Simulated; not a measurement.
# What a change does: single-point calculation on PtS₂

System: PtS₂ (P-3m1, 3 atoms in the cell).
Method of run A: Kohn-Sham DFT of a periodic cell, r2SCAN0 form with a typed share of exact exchange, built-in PAW, no spin polarisation.

The structure derives from an entry of the Crystallography Open Database. Text and figures count atoms from 1; the logs count them from 0 in places.

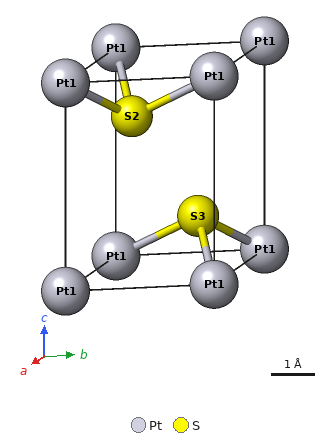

The input geometry (ball-and-stick view of the cell of the calculation, seen slightly off an axis; atoms are numbered from 1 in the order of the input). An atom can appear more than once, as a periodic image. Near neighbours in the periodic cell (some may lie outside the picture): Pt has 6 S at 2.34 Å; S has 3 Pt at 2.34 Å.

## Input file, run A
```yaml
crystal:
  lattice:
    - [3.5432, 0.0, 0.0]
    - [-1.7716, 3.0685012107, 0.0]
    - [0.0, 0.0, 5.0388]
  atoms:
    - { symbol: Pt, position: [0.0, 0.0, 0.0] }
    - { symbol: S, position: [0.6666666667, 0.3333333333, 0.773] }
    - { symbol: S, position: [0.3333333333, 0.6666666667, 0.227] }
hamiltonian:
  xc: { exchange: r2scan, correlation: r2scan, exx: { coeff: 0.1 } }
  pseudopotentials: { kind: paw }
kpoints:
  mp_grid: { grid: [5, 5, 3] }
scf:
  occupations: { method: fermi_dirac, width: 0.05 }
output:
  forces: true
  stress: true
  eigenvalues: true
  write_density: true
  write_potential: true
  elf: true
  volumetric_format: npy
```

Command:
```bash
dft run input.yaml --threads 2 --pin off --max-ram 5632MiB --backend cpu --events-out ev --progress --plain --runs-dir out
```

Hardware: 2 threads of Arm Neoverse V1, 112 GiB of memory available, shared host.

## Output, shortened to warnings, some set-up lines, iterations and results (run A)
```
Warning: output.stress: scf.convergence.dr2_threshold = 1e-7 eV (the SCF's general default) is looser than the 3e-10 eV advised for a printed stress (1e-10 eV for each atom of the cell: 3). What an SCF threshold leaves in a stress goes as its square root, and in the free energy as the threshold itself, and one threshold admits the most on a small cell: of the crystals measured, under no hybrid …
Warning: output.stress: scf.exx.energy_threshold = 1e-6 eV is looser than the 3e-8 eV advised for a stress under a hybrid functional (1e-8 eV for each atom of the cell: 3). Every SCF of the exchange loop can meet its threshold on dr2 while the loop round them stops early: no threshold on dr2 bounds what that leaves in the stress. Set scf.exx.energy_threshold to 3e-8 eV or tighter. The threshold …
Basis set: ecut = 500 eV, 1411 PW (Γ), exchange–correlation on 108×108×160 points (64 copies of the dense FFT grid, shifted against one another)
Symmetry: 12 space group operations
k-points: 12 of 75
Initial density: superposition of atomic densities (neutral atoms: chi_scale 0, normalization atom), corrected by the library's trained network
[...]
SCF iter   1: F=—  HF=-14349.601273 eV  |F-HF|=—  |Δ(HF+E_count)|=         —  Δρ=8.18e-3  dr2=3.48e-2  dr2_τ=8.98e-2  ethr=1.77e-3  ⟨swp⟩=9.4  Hψ=1017  notcnv=0
SCF iter   2: F=—  HF=-14349.647727 eV  |F-HF|=—  |Δ(HF+E_count)|=   4.65e-2  Δρ=8.37e-3  dr2=4.84e-2  dr2_τ=6.73e-3  ethr=1.16e-4  ⟨swp⟩=4.3  Hψ=662  notcnv=0  defer=3
SCF iter   3: F=—  HF=-14349.639118 eV  |F-HF|=—  |Δ(HF+E_count)|=   8.61e-3  Δρ=3.10e-3  dr2=1.63e-3  dr2_τ=1.72e-4  ethr=5.41e-6  ⟨swp⟩=2.5  Hψ=972  notcnv=0
SCF iter   4: F=-14349.639824 eV  HF=-14349.639840 eV  |F-HF|=1.69e-5  |Δ(HF+E_count)|=   7.22e-4  Δρ=2.72e-4  dr2=3.72e-5  dr2_τ=1.03e-5  ethr=5.41e-6  ⟨swp⟩=2.0  Hψ=409  …
SCF 1 stopped early in 4 iterations: F = -14349.639824 eV  dr2 = 3.72e-5
[... 6 lines ...]
SCF 2 stopped early in 6 iterations: F = -14348.036033 eV  dr2 = 1.36e-7
SCF iter   1: F=—  HF=-14348.036038 eV  |F-HF|=—  |Δ(HF+E_count)|=         —  Δρ=1.41e-5  dr2=3.79e-8  dr2_τ=1.13e-8  ethr=1.24e-8  ⟨swp⟩=6.1  Hψ=620  notcnv=0
SCF iter   2: F=—  HF=-14348.036038 eV  |F-HF|=—  |Δ(HF+E_count)|=   1.74e-9  Δρ=3.51e-6  dr2=2.17e-9  dr2_τ=5.87e-10  ethr=1.11e-10  ⟨swp⟩=3.0  Hψ=520  notcnv=0
SCF iter   3: F=-14348.036038 eV  HF=-14348.036038 eV  |F-HF|=5.66e-10  |Δ(HF+E_count)|=   8.74e-9  Δρ=9.43e-7  dr2=6.96e-10  dr2_τ=6.56e-11  ethr=4.27e-12  ⟨swp⟩=3.4  Hψ=539 …
SCF 3 converged in 3 iterations: F = -14348.036038 eV  dr2 = 6.96e-10
  Residual-converged pass: ⟨swp⟩=3.0  Hψ=556  notcnv=0  max |occ|·‖R‖ = 4.8e-7 eV (tolerance 5.4e-7 eV)  dr2=6.88e-10  dr2_τ=6.51e-11  dr2_onsite=1.90e-11  max |Δocc| = 1.4e-18
hybrid outer 2: dexx = +1.218e-8 eV, tail = 1.65e-9 eV, Δε = 1.83e-4 eV (about 8.30e-6 eV left of the loop's levels), ΔF = 6.64e-4 eV/Å (tail 2.10e-4)
hybrid SCF converged: 2 outer / 9 inner (+4 warm-up), last move |dexx| = 1.22e-8 eV, tail = 1.65e-9 eV
Stability not checked: this state was not tested for a lower state beside it, because the functional holds exact exchange (a hybrid, or Hartree-Fock), whose exchange loop this test does not read (fock_operator; see scf.lower_state_search)
Free energy (F): -14348.036038 eV
Frozen-core exchange: fock
Harris-Foulkes:  -14348.036038 eV  (|F-HF|=5.66e-10)
Internal energy: -14348.036038 eV  (E = F + TS)
E sigma→0 (E₀):  -14348.036038 eV
Fermi energy:    11.314741 eV
--- Per-component energies (eV) ---
  E_band       = -370.358751
  E_kinetic    = 853.678869
  E_local      = -3140.037878  (includes V_loc(G=0)·N_el)
  E_nonlocal   = 256.544572
  E_hartree    = 1244.502513
  E_xc         = -395.830144
  E_vxc        = -478.853187  (∫ρ·V_xc dr)
  E_exx        = -39.578918  (= α·E_x^exact, valence–valence)
  E_paw        = -10695.830711  (= ΣΔE_a)
  E_vpaw       = -298.216663  (= ΣTr[D̂ρ^β])
  E_aug_tail   = 0.000151  (compensation charges beyond the density's cutoff)
  E_vtau       = 26.676762  (kinetic-family band-sum trace: ∫τ·v_τ [+ j·A + Jᵃ·Aᵃ] dr)
  E_ewald      = -2430.204375
  E_core_change = -1.280117  (= ΣΔE_core)
  E_smearing   = -0.000000  (= −TS)
  E_closure    = 0.000000  (closes the sum)
  Σ components = -14348.036038   (vs F -14348.036038, Δ=0.00e0)
--- Forces (eV/Å), atoms counted from 1 ---
  atom   1  Pt    -0.00000000     0.00000000     0.00000000
  atom   2  S      0.00000000    -0.00000000    -1.09739941
  atom   3  S     -0.00000000     0.00000000     1.09739941
  max |Σ_I F_I| component: 1.85e-17 eV/Å
--- Stress (GPa, compression-positive) ---
        7.485737       0.000000       0.000000
        0.000000       7.485737       0.000000
        0.000000       0.000000       8.466208
  P = ⅓ Tr σ = 7.8126 GPa (78.126 kbar)
```

Run B used a changed input.

## The two runs side by side

| quantity | run A | run B |
| --- | --- | --- |
| outcome | converged | converged |
| free energy per atom (eV) | −4782.6787 | −4783.2132 |
| gap on the mesh (eV) | 1.95 | 1.48 |
| pressure (GPa) | 7.81 | 9.28 |
| largest force (eV/Å) | 1.097 | 1.236 |
| SCF iterations | 13 | 6 |
| irreducible k-points | 12 | 12 |
| plane waves at Γ | 1411 | 1411 |
| wall time (shared host) | 20 s | 2.1 s |

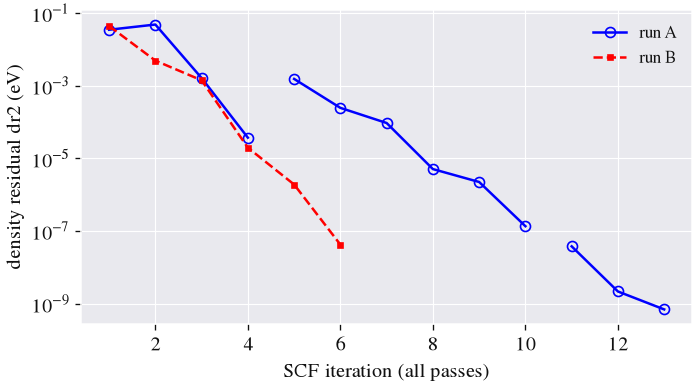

Convergence of the two runs: density residual dr2 against the SCF iteration. A break in a curve parts two SCF passes. Run A takes 13 iterations in all, and run B takes 6.

What was changed in the input?

The change (lines with − go, lines with + come):
```diff
-  xc: { exchange: r2scan, correlation: r2scan, exx: { coeff: 0.1 } }
+  xc: r2scan
```

The total energies belong to different methods, so their difference says nothing on which is more stable or more accurate. The gap on the mesh goes from 1.95 to 1.48 eV. The pressure goes from 7.81 to 9.28 GPa. The largest force goes from 1.097 to 1.236 eV/Å. The SCF takes 6 iterations against 13. On the same kind of shared host run B took about 0.1 times as long.

## Output, shortened to warnings, some set-up lines, iterations and results (run B)
```
Basis set: ecut = 500 eV, 1411 PW (Γ), exchange–correlation on 108×108×160 points (64 copies of the dense FFT grid, shifted against one another)
Symmetry: 12 space group operations
k-points: 12 of 75
Initial density: superposition of atomic densities (neutral atoms: chi_scale 0, normalization atom), corrected by the library's trained network
[...]
SCF iter   1: F=—  HF=-14349.603039 eV  |F-HF|=—  |Δ(HF+E_count)|=         —  Δρ=8.77e-3  dr2=4.41e-2  dr2_τ=9.15e-2  ethr=1.77e-3  ⟨swp⟩=6.0  Hψ=1206  notcnv=0
SCF iter   2: F=—  HF=-14349.638310 eV  |F-HF|=—  |Δ(HF+E_count)|=   3.53e-2  Δρ=5.05e-3  dr2=4.92e-3  dr2_τ=2.56e-3  ethr=1.47e-4  ⟨swp⟩=2.2  Hψ=489  notcnv=0
SCF iter   3: F=—  HF=-14349.639062 eV  |F-HF|=—  |Δ(HF+E_count)|=   7.52e-4  Δρ=2.80e-3  dr2=1.41e-3  dr2_τ=8.87e-5  ethr=1.64e-5  ⟨swp⟩=1.1  Hψ=236  notcnv=0
SCF iter   4: F=—  HF=-14349.639526 eV  |F-HF|=—  |Δ(HF+E_count)|=   4.64e-4  Δρ=2.37e-4  dr2=1.97e-5  dr2_τ=1.82e-6  ethr=4.69e-6  ⟨swp⟩=2.0  Hψ=360  notcnv=0
SCF iter   5: F=—  HF=-14349.639536 eV  |F-HF|=—  |Δ(HF+E_count)|=   9.55e-6  Δρ=5.67e-5  dr2=1.91e-6  dr2_τ=1.35e-7  ethr=6.57e-8  ⟨swp⟩=2.4  Hψ=374  notcnv=0
SCF iter   6: F=-14349.639537 eV  HF=-14349.639537 eV  |F-HF|=3.66e-8  |Δ(HF+E_count)|=   7.79e-7  Δρ=9.85e-6  dr2=4.23e-8  dr2_τ=3.68e-9  ethr=3.33e-10  ⟨swp⟩=7.1  Hψ=1600  …
SCF 1 converged in 6 iterations: F = -14349.639537 eV  dr2 = 4.23e-8
SCF converged after 6 iterations
Free energy (F): -14349.639537 eV
Harris-Foulkes:  -14349.639537 eV  (|F-HF|=3.66e-8)
Internal energy: -14349.639537 eV  (E = F + TS)
E sigma→0 (E₀):  -14349.639537 eV
Entropy (-TS):   -0.000000 eV (-0.000 meV/atom)
Fermi energy:    11.348463 eV
--- Per-component energies (eV) ---
  E_band       = -345.758588
  E_kinetic    = 854.117189
  E_local      = -3141.811115  (includes V_loc(G=0)·N_el)
  E_nonlocal   = 256.555171
  E_hartree    = 1245.454830
  E_xc         = -435.171497
  E_vxc        = -529.020466  (∫ρ·V_xc dr)
  E_paw        = -10698.128863  (= ΣΔE_a)
  E_vpaw       = -307.094465  (= ΣTr[D̂ρ^β])
  E_aug_tail   = 0.000151  (compensation charges beyond the density's cutoff)
  E_vtau       = 30.586141  (kinetic-family band-sum trace: ∫τ·v_τ [+ j·A + Jᵃ·Aᵃ] dr)
  E_ewald      = -2430.204375
  E_core_change = -0.451028  (= ΣΔE_core)
  E_smearing   = -0.000000  (= −TS)
  E_closure    = 0.000000  (closes the sum)
  Σ components = -14349.639537   (vs F -14349.639537, Δ=0.00e0)
--- Forces (eV/Å), atoms counted from 1 ---
  atom   1  Pt    -0.00000000    -0.00000000     0.00000000
  atom   2  S      0.00000000    -0.00000000    -1.23614809
  atom   3  S     -0.00000000     0.00000000     1.23614809
  max |Σ_I F_I| component: 2.22e-16 eV/Å
--- Stress (GPa, compression-positive) ---
        9.335997       0.000000       0.000000
        0.000000       9.335997       0.000000
        0.000000       0.000000       9.177824
  P = ⅓ Tr σ = 9.2833 GPa (92.833 kbar)
```

For both runs: Spin–orbit coupling is left out, which matters for Pt. For run A: Warnings: the exchange loop's threshold is looser than advised for the stress; the SCF threshold is looser than advised for the printed stress. The cell is under a pressure of 7.8 GPa at this level, so it is not at its volume of zero pressure. For run B: The cell is under a pressure of 9.3 GPa at this level, so it is not at its volume of zero pressure.
